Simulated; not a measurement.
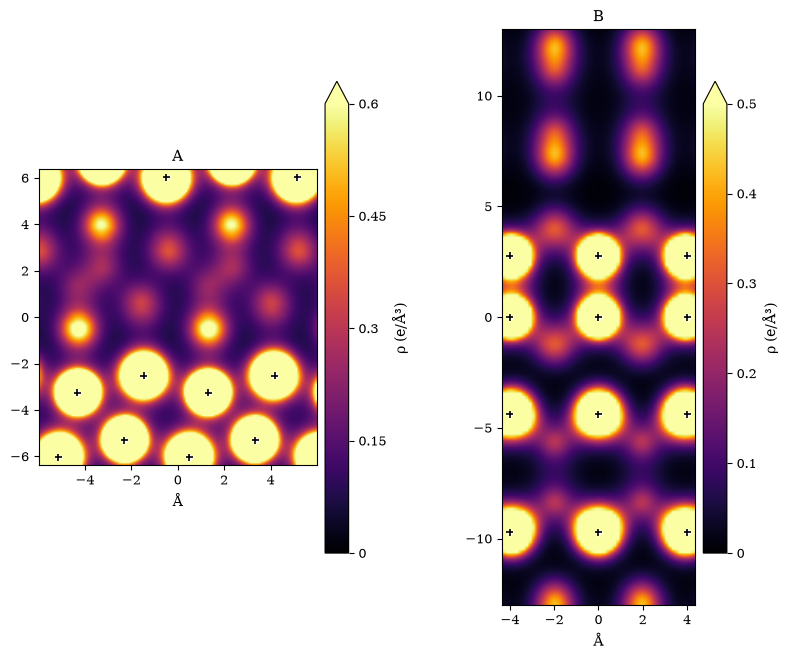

The valence charge density (pseudo) of 2 systems, each on a plane through atoms (crosses mark nuclei in the plane).

The calculation used DFT PBEsol, spin-orbit coupling, plane waves, PAW.

System 1: BiPd, the (110) plane of the conventional cell. Space group P2₁/c; a cell that goes back to a database of computed crystals (as listed there, or changed since), not necessarily the ambient phase.

```yaml
crystal:
  lattice:
    - [5.58825, 0.00000, 0.04078]
    - [0.00000, 10.72887, 0.00000]
    - [-1.03888, 0.00000, 5.54264]
  atoms:
    - { symbol: Bi, position: [0.11613, 0.14004, 0.91194] }
    - { symbol: Bi, position: [0.88387, 0.64004, 0.58806] }
    - { symbol: Bi, position: [0.64849, 0.14436, 0.35199] }
    - { symbol: Bi, position: [0.35151, 0.64436, 0.14801] }
    - { symbol: Bi, position: [0.11613, 0.35996, 0.41194] }
    - { symbol: Bi, position: [0.88387, 0.85996, 0.08806] }
    - { symbol: Bi, position: [0.64849, 0.35564, 0.85199] }
    - { symbol: Bi, position: [0.35151, 0.85564, 0.64801] }
    - { symbol: Pd, position: [0.16890, 0.41110, 0.93123] }
    - { symbol: Pd, position: [0.83110, 0.91110, 0.56877] }
    - { symbol: Pd, position: [0.59717, 0.41895, 0.33751] }
    - { symbol: Pd, position: [0.40283, 0.91895, 0.16249] }
    - { symbol: Pd, position: [0.83110, 0.58890, 0.06877] }
    - { symbol: Pd, position: [0.16890, 0.08890, 0.43123] }
    - { symbol: Pd, position: [0.40283, 0.58105, 0.66249] }
    - { symbol: Pd, position: [0.59717, 0.08105, 0.83751] }
```

System 2: InSe, the (100) plane of the conventional cell. Space group R3m.

```
In Se
1.0
     4.00891    0.00000    0.00000
    -2.00445    3.47182    0.00000
     0.00000    0.00000   25.28880
In Se
6 6
Direct
  0.00000 0.00000 0.00077
  0.66667 0.33333 0.33410
  0.33333 0.66667 0.66744
  0.00000 0.00000 0.11057
  0.66667 0.33333 0.44390
  0.33333 0.66667 0.77723
  0.33333 0.66667 0.28360
  0.00000 0.00000 0.61693
  0.66667 0.33333 0.95026
  0.66667 0.33333 0.16106
  0.33333 0.66667 0.49440
  0.00000 0.00000 0.82773
```

**Match each panel to its system.**

Panel A is system 1, BiPd: the plane holds Bi and Pd. Pd–Pd (2.88 Å): ρ at the midpoint is about 0.25 e/Å³. Panel B is system 2, InSe: the plane holds In and Se. In–In (2.78 Å): the density is about 0.34 e/Å³ at the midpoint.

Cost: of two timed runs behind this (PBEsol single point with spin-orbit coupling; inputs of 4 to 16 atoms), the shorter took 4.8 min of wall time and the longer 24 min, on 4 to 8 threads of Intel Xeon at 2.5 GHz (Skylake/Cascade Lake). Launch command of the longer: `dft run input.yaml --threads 8 --pin off --max-ram 22528MiB --backend cpu --events-out ev --progress --plain --runs-dir out`. The hosts were shared with other jobs. The program was a development build.
